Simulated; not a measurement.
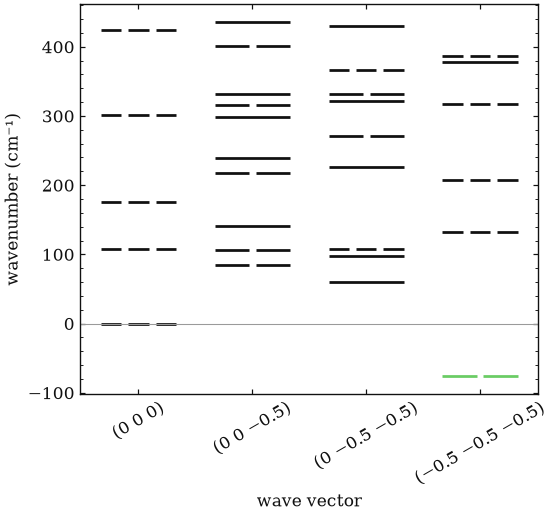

Computed with an electronic-structure code: harmonic phonon frequencies at the irreducible points of a q mesh with atoms at rest in the given cell, q in fractions of the reciprocal cell vectors, no long-range term at q = 0, imaginary frequencies are negative, the first points where there are many; plane waves with PAW datasets. Level: PBE, collinear spin. The state reached is ferromagnetic.

```
       setting            value
   wave cutoff           420 eV
        k mesh         10×10×10
   occupations         Gaussian
smearing width           0.2 eV
      pressure            0 GPa
 phonon method  linear response
        q mesh            2×2×2
```

Structure:
```
CELL_PARAMETERS angstrom
3.94851 0.00000 0.00000
0.00000 3.94851 0.00000
0.00000 0.00000 3.94851
ATOMIC_POSITIONS crystal
Ba 0.00000 0.00000 0.00000
Fe 0.50000 0.50000 0.50000
O 0.50000 0.50000 0.00000
O 0.00000 0.50000 0.50000
O 0.50000 0.00000 0.50000
```

Caption: Phonon frequencies at several wave vectors (in fractions of the reciprocal vectors of the given cell) for BaFeO₃, space group Pm-3m (No. 221). Imaginary frequencies are drawn as negative.

Two modes are imaginary at (−0.5 −0.5 −0.5), the softest at 76.1i cm⁻¹, so the structure is dynamically unstable. The highest mode among the wave vectors computed lies at 435.6 cm⁻¹, at (0 0 −0.5).

Caveats: another magnetic order may lie lower; levels loosely converged; metal sensitive to the k mesh; vibrations at or below zero.

The PBE phonon run behind this took 49 min on one thread of Intel Xeon at 2.7 GHz, with a peak memory of 1.9 GiB. Command: `dft run input.yaml --threads 1 --pin off --max-ram 2560MiB --backend cpu --events-out ev --progress --plain --runs-dir out`. The host was shared, and the program was a development build.
